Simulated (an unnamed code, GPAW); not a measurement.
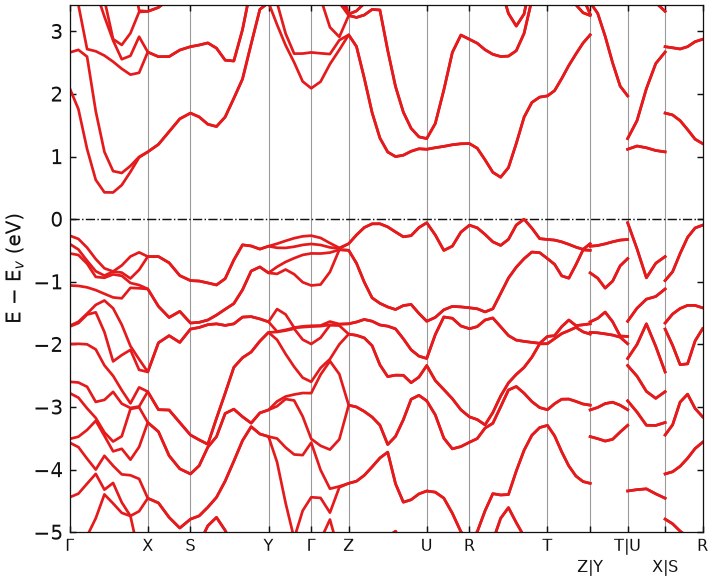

Band structure. Energies are counted from the top of the valence band.

Which of these calculations gave it?
A. cubic perovskite-type KNiF₃, space group Pm-3m, 5 atoms in the cell (cubic a = 4.000 Å); LDA
B. RuAs₂, space group Pnnm, 6 atoms in the cell (a = 5.43 Å, b = 6.18 Å, c = 2.97 Å, α = 90.00°, β = 90.00°, γ = 90.00°); LDA
C. antifluorite-type K₂S, space group Fm-3m (No. 225), 3 atoms in the primitive cell (cubic a = 7.414 Å); PBEsol

Answer. B. The material is gapped. The gap along this path is 0.43 eV and indirect, from the valence-band top between R and T to the conduction-band bottom between Γ and X; the smallest direct gap is 1.09 eV, between R and T. At U the top valence band lies only 0.06 eV lower. The direct gaps are 2.29 eV at T, 1.30 eV at R and 1.17 eV at U. A primitive orthorhombic lattice: the path Γ–X–S–Y–Γ–Z–U–R–T–Z|Y–T|U–X|S–R runs through the special points of its Brillouin zone.

Computed with GPAW: LDA, the program's PAW data sets (release 1.2.1) made for this functional, no spin polarisation, no spin-orbit coupling, 4×3×6 k mesh, 600 eV cutoff.

Spin-orbit coupling is left out, which matters for As. LDA, GGA and most meta-GGA functionals understate gaps. The cell is at −4 GPa in this functional. In reduced coordinates of the cell that was run, X is (0, 0, 0.5), S is (0.5, 0, 0.5), Y is (0.5, 0, 0), Z is (0, 0.5, 0), U is (0, 0.5, 0.5), R is (0.5, 0.5, 0.5) and T is (0.5, 0.5, 0).

Wall-clock times: PBEsol band structure in the unnamed code (3 atoms), 11 s on 2 threads of Intel Xeon Platinum 8259CL (Skylake/Cascade Lake); LDA band structure in the unnamed code (5 atoms), 46 s on 4 threads of Intel Xeon at 2.5 GHz (Skylake/Cascade Lake). Each time covers all that its run computed. The hosts were shared, so the times are rough. One program was a development build of the unnamed code.
